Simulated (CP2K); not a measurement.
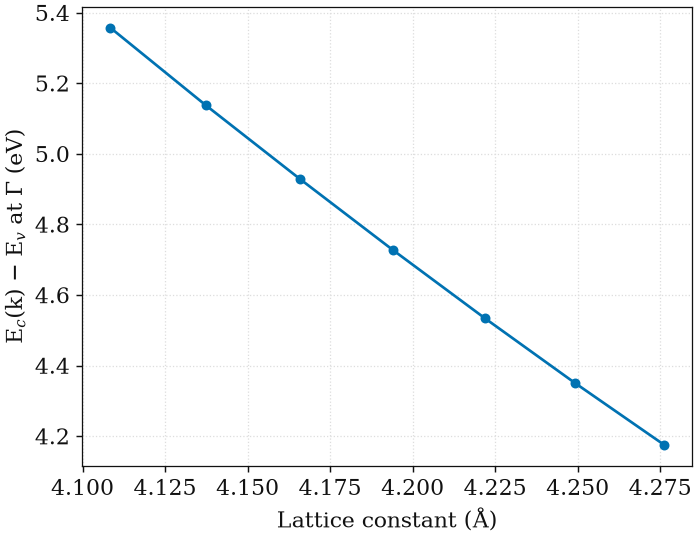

Lowest conduction level at Γ, counted from the valence-band top at Γ.

System: rocksalt MgO, space group Fm-3m, 2 atoms in the primitive cell. The cell is scaled uniformly. Level of theory: LDA, GTH_POTENTIALS Mg GTH-PADE-q10, O GTH-PADE-q6; TZVP-MOLOPT-PBE-GTH basis, no spin polarisation, no spin-orbit coupling, 11×11×11 k mesh, Fermi-Dirac smearing of 0.05 eV; code CP2K 2026.2.

How does this level move from a = 4.108 Å to a = 4.276 Å?

Γ falls by 1.19 eV.

What is the deformation potential dE/d ln V?

A straight line against ln V has a slope of −9.8 eV at Γ.

The values:
| cell | Γ (eV) |
| --- | --- |
| a = 4.108 Å | 5.36 |
| a = 4.137 Å | 5.14 |
| a = 4.166 Å | 4.93 |
| a = 4.194 Å | 4.73 |
| a = 4.222 Å | 4.53 |
| a = 4.249 Å | 4.35 |
| a = 4.276 Å | 4.17 |

The basis of atomic orbitals isn't converged, which shifts gaps and empty levels. LDA, GGA and most meta-GGA functionals understate gaps. The cell is a database's computed one.

Wall time of the runs with 2 atoms in the input: LDA single point (6 runs), 27 to 32 s each on 2 threads of Arm Neoverse V2; LDA band structure, 29 s on 2 threads of Arm Neoverse V1. The times give a sense of scale, and aren't a controlled comparison. The hosts were shared with other jobs.
